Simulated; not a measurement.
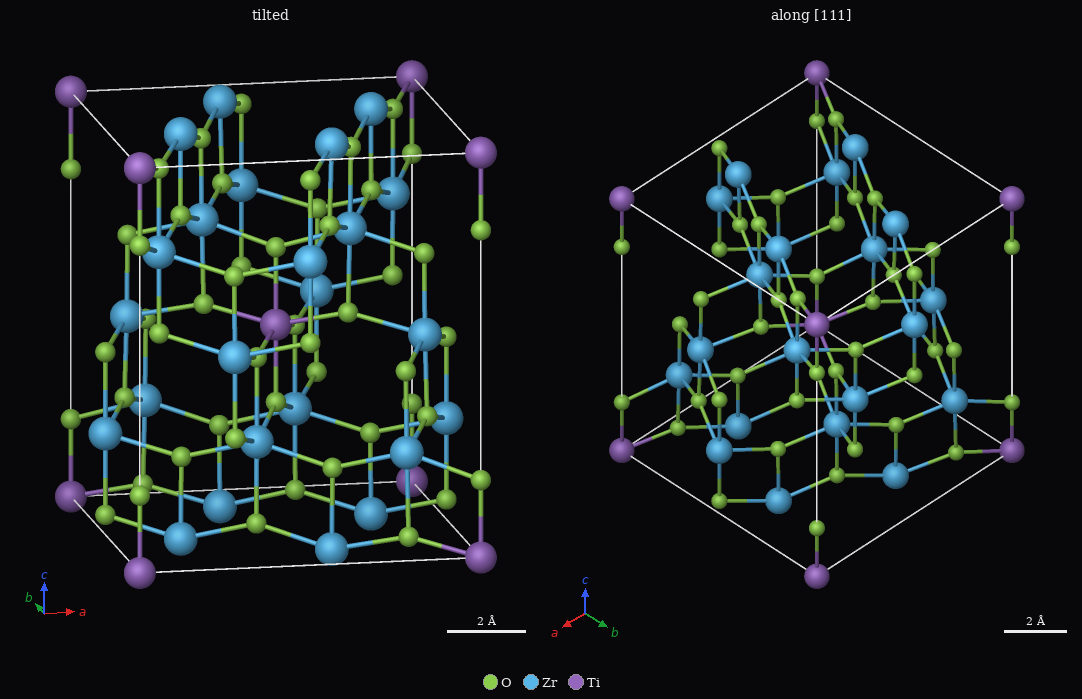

View slightly off an axis and along [111], drawn as a ball-and-stick model. The drawn cell (a repeat of the simulation cell) is outlined; an atom on or near a face, edge or corner is repeated at each equivalent position. Cell: a = 9.014 Å, b = 9.014 Å, c = 10.760 Å, α = 90.00°, β = 90.00°, γ = 90.00°.

State composition, symmetry and coordination.

The structure is one of Zr₉TiO₂₀. Within 0.01 Å the space group is I-4 (No. 82), body-centred tetragonal. In the cell are 18 Zr, 2 Ti, 40 O, which makes 2 formula units. The Zr atoms are each bonded to six O at about 2.1 to 2.2 Å. The Ti atoms are each bonded to six O at about 2.0 to 2.1 Å. Some metal-metal contacts may not be counted. The bonds build a three-dimensional framework.

It goes back to a structure listed in the Materials Project, repeated into a supercell with a point defect put in. The atoms were relaxed in a fixed cell with DFT PBE, scalar-relativistic, plane waves, PAW.

The PBE relaxation behind this (30 atoms in its input) took 2.7 min of wall time on 4 threads of Intel Xeon 6975P-C (Granite Rapids), with a peak memory of 1.8 GiB. The host was shared, so the time is rough. The program was a development build.
